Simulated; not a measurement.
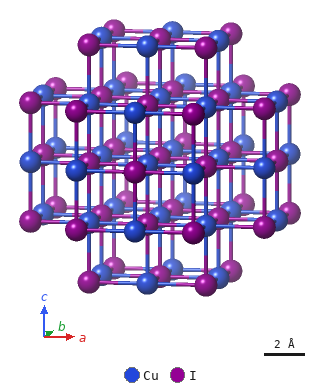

A crystal of CuI (a generated structure, set up in Fm-3m), before the relaxation. The picture is a ball-and-stick view of the conventional cell (4 times the calculation's cell), seen slightly off an axis. Lengths and directions refer to the drawn axes.

Case: Li → Cu on all its sites, cell and atoms relaxed.

Theory: DFT PBE, scalar-relativistic, plane waves, PAW.

The input:
```yaml
crystal:
  lattice:
    - [0.0, 3.0395485947, 3.0395485947]
    - [3.0395485947, 0.0, 3.0395485947]
    - [3.0395485947, 3.0395485947, 0.0]
  atoms:
    - { symbol: Cu, position: [0.0, 0.0, 0.0] }
    - { symbol: I, position: [0.5, 0.5, 0.5] }
basis:
  ecutwfc: 420
kpoints:
  mp_grid: { grid: [12, 12, 12] }
hamiltonian:
  xc: pbe
scf:
  occupations: { method: gaussian, width: 0.1 }
output:
  forces: true
  stress: true
  eigenvalues: true
relax:
  adjacent_minimum: "off"
  f_tol: 0.01
  max_steps: 60
  cell: { stress_tol: 0.1 }
```

Launched with:
```bash
dft run input.yaml --threads 2 --pin off --max-ram 5120MiB --backend cpu --events-out ev --progress --plain --runs-dir out
```

Question: Where does the relaxation end?

Answer: The energy falls by 0.169 eV per cell of the calculation in 3 accepted moves (4 points after the start). All forces vanish by symmetry, so only the cell relaxes. Pressure: −5.00 GPa at the start and −0.05 GPa at the end. The SCF was repeated once at an unchanged geometry on a basis and grid sized afresh for the cell, which shifted the energy by 3.0 meV per cell of the calculation at most. No atom moves by more than 0.005 Å relative to the cell. The volume changes by −16.0 %, with a = b = c 6.079 → 5.736 Å (−5.6 %). Near-neighbour distances that change, for instance: Cu1–I2 3.040 → 2.868 Å. The space group stays Fm-3m (No. 225).

History of the run:

```tsv
step	E − E(0), meV/atom	pressure, GPa	volume, Å³/atom	note
0	0.00	-5.00	28.082	
1	-82.62	-1.31	24.318	
2	-85.33	0.72	23.217	
3	-85.99	-0.05	23.596	
4	-84.49	-0.05	23.596	same geometry, new basis
```

After the run, drawn alike:

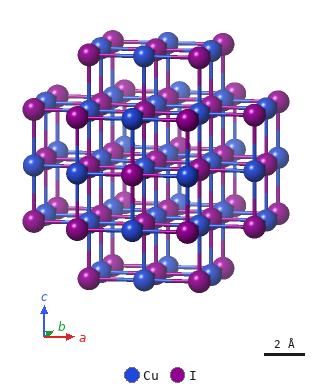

Time and hardware: the PBE cell relaxation behind this (2 atoms in its input) took 13 s (wall time) on 2 threads of Arm Neoverse V1, with a peak memory of 0.4 GiB. The host was shared, so the time is rough. The program was a development build.
